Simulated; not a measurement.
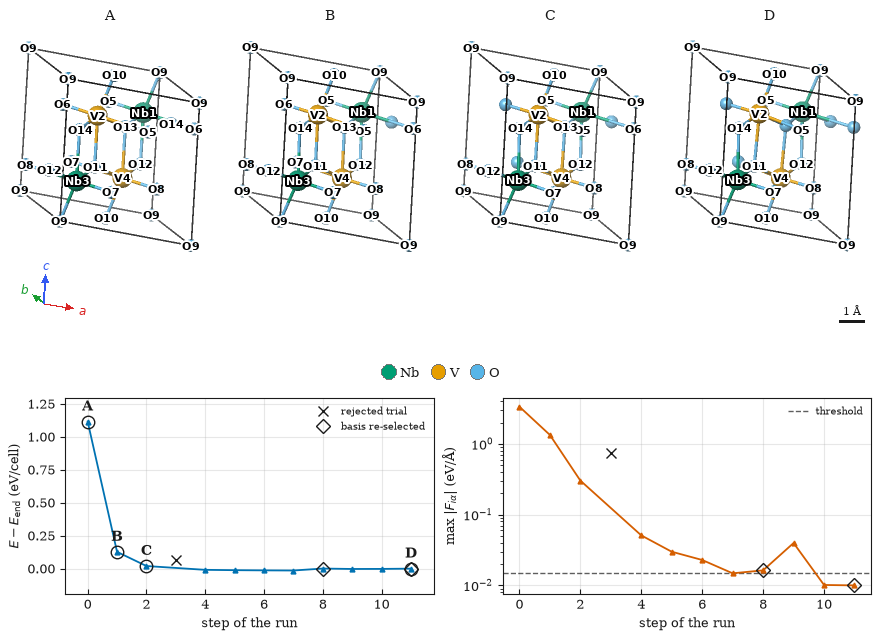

Frames of a relaxation of crystalline NbVO$_{5}$ (set up in P-1), marked on the history of the run. The picture is a ball-and-stick view of the cell of the calculation, seen slightly off an axis.

Case: 2 of 4 Nb sites taken by V, cell and atoms relaxed.

These are results of DFT PBEsol, scalar-relativistic, plane waves, PAW, not measurements.

Input file:
```yaml
crystal:
  lattice:
    - [-0.0447460078, -3.6805285403, 4.1646470564]
    - [0.0447460078, -3.6805285403, -4.1646470564]
    - [6.0831539968, 1.8402642701, 0.0173539091]
  atoms:
    - { symbol: Nb, position: [0.8832137007, 0.9692184478, 0.704864297] }
    - { symbol: V, position: [0.3832137007, 0.4692184478, 0.704864297], spin: 2.0 }
    - { symbol: Nb, position: [0.1167862993, 0.0307815522, 0.295135703] }
    - { symbol: V, position: [0.6167862993, 0.5307815522, 0.295135703], spin: 2.0 }
    - { symbol: O, position: [0.6802695866, 0.1723213867, 0.7051819466] }
    - { symbol: O, position: [0.1802695866, 0.6723213867, 0.7051819466] }
    - { symbol: O, position: [0.3197304134, 0.8276786133, 0.2948180534] }
    - { symbol: O, position: [0.8197304134, 0.3276786133, 0.2948180534] }
    - { symbol: O, position: [0.0, 1.0, 0.0] }
    - { symbol: O, position: [0.5, 0.5, 0.0] }
    - { symbol: O, position: [0.3434619637, 0.3397467173, 0.366417362] }
    - { symbol: O, position: [0.8434619637, 0.8397467173, 0.366417362] }
    - { symbol: O, position: [0.6565380363, 0.6602532827, 0.633582638] }
    - { symbol: O, position: [0.1565380363, 0.1602532827, 0.633582638] }
basis:
  ecutwfc: 420
kpoints:
  mp_grid: { grid: [6, 6, 6] }
hamiltonian:
  xc: pbesol
scf:
  occupations: { method: gaussian, width: 0.02 }
output:
  forces: true
  stress: true
  eigenvalues: true
  populations: true
magnetization:
  spin_polarized: true
relax:
  adjacent_minimum: "off"
  f_tol: 0.015
  max_steps: 60
  cell: { stress_tol: 0.15 }
```

Launched with:
```bash
dft run input.yaml --threads 2 --pin off --max-ram 5120MiB --backend cpu --events-out ev --progress --plain --runs-dir out
```

**What happens along the run?**

The largest moves relative to the cell, 0.19 Å, are those of O5 and O7. O5 goes roughly along [−3 1 0]. Largest moves by element: O 0.19 Å, V 0.07 Å, Nb 0.07 Å. Cell: a 5.558 → 5.427 Å (−2.4 %), b 5.558 → 5.431 Å (−2.3 %), c 6.355 → 6.411 Å (+0.9 %), α 100.7° → 100.5°, β 101.4° → 101.8°, γ 97.1° → 94.3°. Volume −3.1 %. Some distances before and after: V2–O5 2.474 → 2.163 Å, V2–O13 1.922 → 1.842 Å, V2–O6 1.691 → 1.615 Å, Nb1–O14 1.922 → 1.996 Å. Bond angles that change, for instance: O10–V2–O11 158.4° → 163.4°, O6–V2–O11 100.8° → 96.1°, Nb1–O5–V2 179.9° → 175.2°. The space group stays P-1 (No. 2). Over 8 accepted moves (11 points after the start) the energy falls by 1.116 eV per cell of the calculation. The largest force component goes from 3.4 to 0.01 eV/Å. Pressure: 1.07 GPa at the start and −0.02 GPa at the end. The line search rejected the trial step at point 3 of the run, counted from 0. The SCF was repeated twice at an unchanged geometry on a basis and grid sized afresh for the cell, which shifted the energy by 14.8 meV per cell of the calculation at most. The program noted that the starting moments weren't kept. From step 0 to 1: O atoms move most (0.14 Å), volume −1.5 %, energy −0.988 eV per cell of the calculation. From step 1 to 2: O atoms move most (0.04 Å), volume −1.5 %, energy −0.107 eV per cell of the calculation. From step 2 to 11: O atoms move most (0.07 Å), volume −0.2 %, energy −19.8 meV per cell of the calculation.

| step | E − E(0), meV/atom | largest force component, eV/Å | pressure, GPa | volume, Å³/atom | note |
| --- | --- | --- | --- | --- | --- |
| 0 | 0.00 | 3.3600 | 1.07 | 13.321 |  |
| 1 | -70.60 | 1.3398 | -1.68 | 13.118 |  |
| 2 | -78.27 | 0.3030 | 0.86 | 12.927 |  |
| 3 | -75.09 | 0.7477 | -0.88 | 12.954 | rejected |
| 4 | -80.33 | 0.0508 | -0.13 | 12.984 |  |
| 5 | -80.52 | 0.0299 | 0.00 | 12.962 |  |
| 6 | -80.62 | 0.0228 | 0.01 | 12.948 |  |
| 7 | -80.69 | 0.0148 | 0.04 | 12.934 |  |
| 8 | -79.64 | 0.0163 | -0.11 | 12.934 | same geometry, new basis |
| 9 | -79.87 | 0.0397 | 0.09 | 12.892 |  |
| 10 | -79.83 | 0.0101 | -0.01 | 12.902 |  |
| 11 | -79.69 | 0.0100 | -0.02 | 12.902 | same geometry, new basis |
